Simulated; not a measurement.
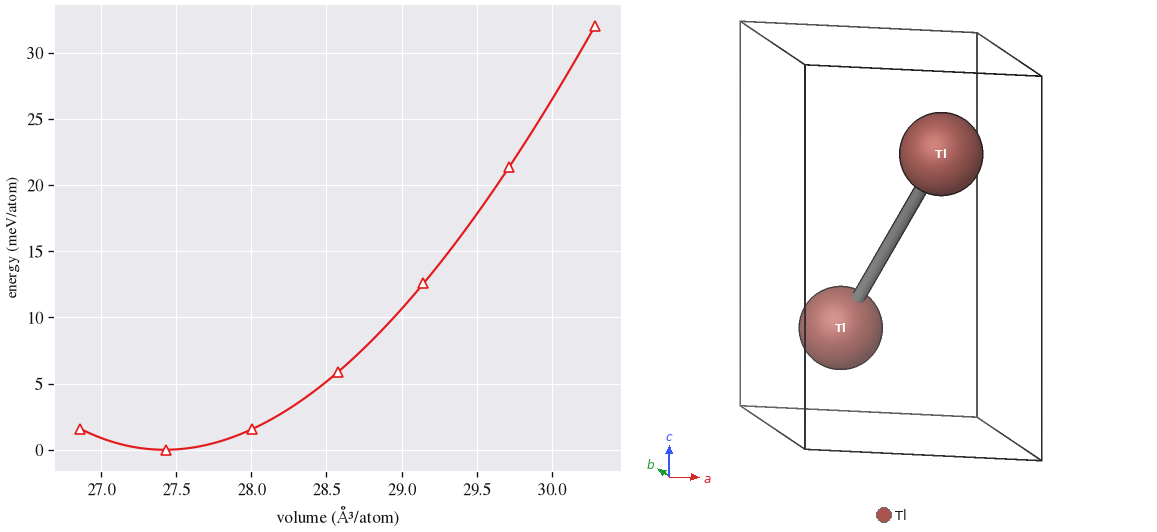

The picture above shows the energy against volume for Tl, space group P6_3/mmc (No. 194). The conventional cell is drawn beside the plot.

Starting cell:
```xyz
2
Lattice="3.4560 0.0000 0.0000 -1.7280 2.9930 0.0000 0.0000 0.0000 5.5250" Properties=species:S:1:pos:R:3 pbc="T T T"
Tl    1.7280    0.9977    4.1438
Tl    0.0000    1.9953    1.3813
```

Method: plane-wave DFT, no spin polarisation; energies at scaled volumes of the given cell, shape and fractions fixed, counted from the fit's minimum, third-order Birch-Murnaghan fit. Level: LDA.

- k mesh: 9×9×5
- occupations: Fermi–Dirac
- smearing width: 0.05 eV
- potentials: built-in PAW
- wave cutoff: 420 eV
- density cutoff: 1680 eV

This calculation gives: equilibrium volume 27.42 Å³/atom and bulk modulus 42.3 GPa.

Now the level changes from LDA to r2SCAN. The second calculation uses wave cutoff 500.0 eV. Predict the effect.

The equilibrium volume rises from 27.42 to 30.27 Å³/atom (+10 %) and the bulk modulus falls from 42.3 to 31.5 GPa (−26 %).

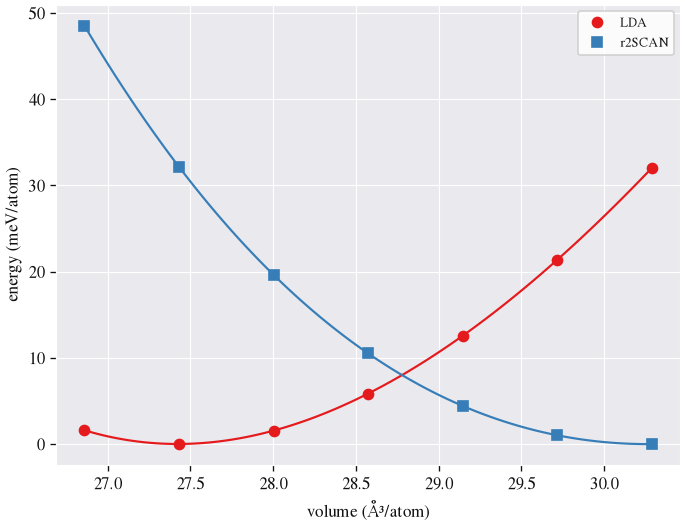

The two results together.

For LDA, limits of the calculation: spin-orbit coupling left out, heavy elements; the atomic fractions, and in a volume scan the shape, are frozen while scaling, which makes layered, chain and framework solids too stiff.

For r2SCAN, limits of the calculation: the fit and the printed pressures may not fully agree, or the minimum may lie near the end of the range; spin-orbit coupling left out, heavy elements; the atomic fractions, and in a volume scan the shape, are frozen while scaling, which makes layered, chain and framework solids too stiff.

V0 and the bulk modulus come from third-order Birch–Murnaghan fits.

Wall times with 2 atoms in the input: LDA single point (7 runs), 0.76 to 1.1 s each; r2SCAN single point (7 runs), 2 to 2.9 s each; LDA equation of state, 6.3 s; r2SCAN equation of state, 16 s. They ran on 2 threads of AMD EPYC 7R43 (Zen 3). This isn't a like-for-like benchmark. The hosts were shared with other jobs. The program was a development build.
